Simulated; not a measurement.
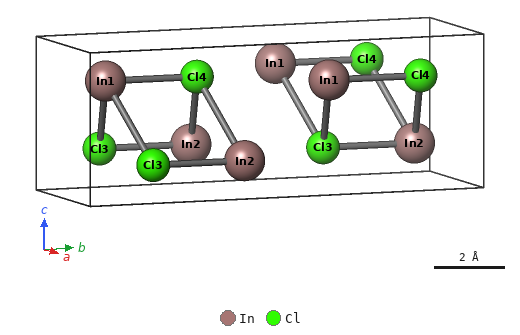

**Figure 1.** The structure (ball-and-stick view of the cell 2 times as large as that of the calculation, set on its symmetry axes, seen slightly off an axis; atoms are numbered from 1 in the order of the input).

# Two runs on InCl

System: InCl (Cmcm, 4 atoms in the cell).
Method of run A: DFT, PBE, plane waves, PAW, no spin polarisation.

The structure derives from a Materials Project entry. The geometry comes from this level: r2scan-rvv10. Text and figures count atoms from 1; the logs count them from 0 in places.

Input, run A:
```yaml
crystal:
  lattice:
    - [2.0948039964, -6.0585962912, 0.0]
    - [2.0948039964, 6.0585962912, 0.0]
    - [0.0, 0.0, 4.4321115863]
  atoms:
    - { symbol: In, position: [0.3925670679, 0.6074329321, 0.75] }
    - { symbol: In, position: [0.6074329321, 0.3925670679, 0.25] }
    - { symbol: Cl, position: [0.8396088595, 0.1603911405, 0.25] }
    - { symbol: Cl, position: [0.1603911405, 0.8396088595, 0.75] }
kpoints:
  mp_grid: { grid: [4, 4, 4] }
hamiltonian:
  xc: pbe
scf:
  occupations: { method: fixed }
  n_extra_bands: 5
output:
  forces: true
  stress: true
  eigenvalues: true
```

Command:
```bash
dft run input.yaml --threads 4 --pin off --max-ram 4608MiB --backend cpu --events-out ev --progress --plain --runs-dir out
```

Hardware: 4 threads of Arm Neoverse N1, 60 GiB of memory available, shared host.

Output, shortened to warnings, some set-up lines, iterations and results (run A):
```
Basis set: ecut = 420 eV, 2213 PW (Γ), exchange–correlation on 90×90×60 points (8 copies of the dense FFT grid, shifted against one another)
Symmetry: 8 space group operations
k-points: 21 of 64
Initial density: superposition of atomic densities (neutral atoms: chi_scale 0, normalization atom), corrected by the library's trained network
[...]
SCF iter   1: F=—  HF=-13357.971577 eV  |F-HF|=—  |Δ(HF+E_count)|=         —  Δρ=1.14e-3  dr2=1.36e-3  ethr=1.77e-3  ⟨swp⟩=4.9  Hψ=1949  notcnv=0  defer=59
SCF iter   2: F=—  HF=-13357.969381 eV  |F-HF|=—  |Δ(HF+E_count)|=   2.20e-3  Δρ=6.79e-4  dr2=5.36e-4  ethr=3.40e-6  ⟨swp⟩=2.0  Hψ=1155  notcnv=0  defer=63
SCF iter   3: F=—  HF=-13357.969526 eV  |F-HF|=—  |Δ(HF+E_count)|=   1.45e-4  Δρ=2.63e-4  dr2=8.40e-5  ethr=1.34e-6  ⟨swp⟩=3.0  Hψ=924  notcnv=0  defer=63
SCF iter   4: F=—  HF=-13357.969587 eV  |F-HF|=—  |Δ(HF+E_count)|=   6.09e-5  Δρ=8.77e-5  dr2=8.68e-6  ethr=2.10e-7  ⟨swp⟩=2.0  Hψ=672  notcnv=0  defer=33
SCF iter   5: F=—  HF=-13357.969589 eV  |F-HF|=—  |Δ(HF+E_count)|=   2.23e-6  Δρ=3.21e-5  dr2=1.31e-6  ethr=2.17e-8  ⟨swp⟩=2.0  Hψ=882  notcnv=0  defer=63
SCF iter   6: F=-13357.969589 eV  HF=-13357.969589 eV  |F-HF|=3.15e-9  |Δ(HF+E_count)|=   7.68e-8  Δρ=6.80e-6  dr2=6.12e-8  ethr=2.50e-10  ⟨swp⟩=9.2  Hψ=3387  notcnv=0
SCF 1 converged in 6 iterations: F = -13357.969589 eV  dr2 = 6.12e-8
SCF converged after 6 iterations
Free energy (F): -13357.969589 eV
Harris-Foulkes:  -13357.969589 eV  (|F-HF|=3.15e-9)
Internal energy: -13357.969589 eV  (E = F + TS)
E sigma→0 (E₀):  -13357.969589 eV
Fermi energy:    5.915748 eV
--- Per-component energies (eV) ---
  E_band       = -162.616419
  E_kinetic    = 800.225323
  E_local      = -2980.186083  (includes V_loc(G=0)·N_el)
  E_nonlocal   = 789.034317
  E_hartree    = 1127.205499
  E_xc         = -646.873328
  E_vxc        = -443.983740  (∫ρ·V_xc dr)
  E_paw        = -9617.057998  (= ΣΔE_a)
  E_vpaw       = -582.114234  (= ΣTr[D̂ρ^β])
  E_aug_tail   = 0.000233  (compensation charges beyond the density's cutoff)
  E_ewald      = -2830.317552
  E_smearing   = -0.000000  (= −TS)
  E_closure    = -0.000000  (closes the sum)
  Σ components = -13357.969589   (vs F -13357.969589, Δ=0.00e0)
--- Forces (eV/Å), atoms counted from 1 ---
  atom   1  In     0.00000000    -0.03531691     0.00000000
  atom   2  In     0.00000000     0.03531691    -0.00000000
  atom   3  Cl     0.00000000    -0.13646477     0.00000000
  atom   4  Cl     0.00000000     0.13646477     0.00000000
  max |Σ_I F_I| component: 2.78e-17 eV/Å
--- Stress (GPa, compression-positive) ---
        1.982962      -0.000000       0.000000
       -0.000000       2.211503       0.000000
        0.000000       0.000000       1.866720
  P = ⅓ Tr σ = 2.0204 GPa (20.204 kbar)
```

Run B used a changed input.

The two runs side by side:

```csv
quantity,run A,run B
outcome,converged,converged
free energy per atom (eV),−3339.4924,−3339.4931
gap on the mesh (eV),1.20,1.24
pressure (GPa),2.02,1.97
largest force (eV/Å),0.136,0.132
SCF iterations,6,6
irreducible k-points,21,27
plane waves at Γ,2213,2213
wall time (shared host),2.3 s,2.8 s
```

What was changed in the input?

The change (lines with − go, lines with + come):
```diff
-  mp_grid: { grid: [4, 4, 4] }
+  mp_grid: { grid: [5, 5, 5] }
```

The free energy of run B is 0.7 meV per atom lower, which measures how much it depends on this numerical setting. The gap on the mesh goes from 1.20 to 1.24 eV. The number of SCF iterations is the same. The irreducible k-points go from 21 to 27.

Output, shortened to warnings, some set-up lines, iterations and results (run B):
```
Basis set: ecut = 420 eV, 2213 PW (Γ), exchange–correlation on 90×90×60 points (8 copies of the dense FFT grid, shifted against one another)
Symmetry: 8 space group operations
k-points: 27 of 125
Initial density: superposition of atomic densities (neutral atoms: chi_scale 0, normalization atom), corrected by the library's trained network
[...]
SCF iter   1: F=—  HF=-13357.974400 eV  |F-HF|=—  |Δ(HF+E_count)|=         —  Δρ=1.16e-3  dr2=1.26e-3  ethr=1.77e-3  ⟨swp⟩=4.9  Hψ=2508  notcnv=0  defer=78
SCF iter   2: F=—  HF=-13357.972117 eV  |F-HF|=—  |Δ(HF+E_count)|=   2.28e-3  Δρ=6.63e-4  dr2=5.08e-4  ethr=3.14e-6  ⟨swp⟩=2.0  Hψ=1486  notcnv=0  defer=81
SCF iter   3: F=—  HF=-13357.972253 eV  |F-HF|=—  |Δ(HF+E_count)|=   1.36e-4  Δρ=2.77e-4  dr2=9.40e-5  ethr=1.27e-6  ⟨swp⟩=3.0  Hψ=1188  notcnv=0  defer=81
SCF iter   4: F=—  HF=-13357.972322 eV  |F-HF|=—  |Δ(HF+E_count)|=   6.97e-5  Δρ=8.63e-5  dr2=8.21e-6  ethr=2.35e-7  ⟨swp⟩=2.0  Hψ=866  notcnv=0  defer=60
SCF iter   5: F=—  HF=-13357.972324 eV  |F-HF|=—  |Δ(HF+E_count)|=   1.88e-6  Δρ=3.55e-5  dr2=1.58e-6  ethr=2.05e-8  ⟨swp⟩=2.0  Hψ=1134  notcnv=0  defer=81
SCF iter   6: F=-13357.972324 eV  HF=-13357.972324 eV  |F-HF|=5.83e-9  |Δ(HF+E_count)|=   1.57e-7  Δρ=8.41e-6  dr2=7.08e-8  ethr=2.50e-10  ⟨swp⟩=9.3  Hψ=4412  notcnv=0
SCF 1 converged in 6 iterations: F = -13357.972324 eV  dr2 = 7.08e-8
SCF converged after 6 iterations
Free energy (F): -13357.972324 eV
Harris-Foulkes:  -13357.972324 eV  (|F-HF|=5.83e-9)
Internal energy: -13357.972324 eV  (E = F + TS)
E sigma→0 (E₀):  -13357.972324 eV
Fermi energy:    5.724288 eV
--- Per-component energies (eV) ---
  E_band       = -162.686994
  E_kinetic    = 800.206913
  E_local      = -2980.125137  (includes V_loc(G=0)·N_el)
  E_nonlocal   = 789.046328
  E_hartree    = 1127.165917
  E_xc         = -646.840921
  E_vxc        = -443.946321  (∫ρ·V_xc dr)
  E_paw        = -9617.108104  (= ΣΔE_a)
  E_vpaw       = -582.194410  (= ΣTr[D̂ρ^β])
  E_aug_tail   = 0.000233  (compensation charges beyond the density's cutoff)
  E_ewald      = -2830.317552
  E_smearing   = -0.000000  (= −TS)
  E_closure    = 0.000000  (closes the sum)
  Σ components = -13357.972324   (vs F -13357.972324, Δ=0.00e0)
--- Forces (eV/Å), atoms counted from 1 ---
  atom   1  In     0.00000000    -0.04732973     0.00000000
  atom   2  In     0.00000000     0.04732973     0.00000000
  atom   3  Cl     0.00000000    -0.13198485     0.00000000
  atom   4  Cl     0.00000000     0.13198485     0.00000000
  max |Σ_I F_I| component: 0.00e0 eV/Å
--- Stress (GPa, compression-positive) ---
        1.917497      -0.000000       0.000000
       -0.000000       2.140259       0.000000
        0.000000       0.000000       1.854149
  P = ⅓ Tr σ = 1.9706 GPa (19.706 kbar)
```
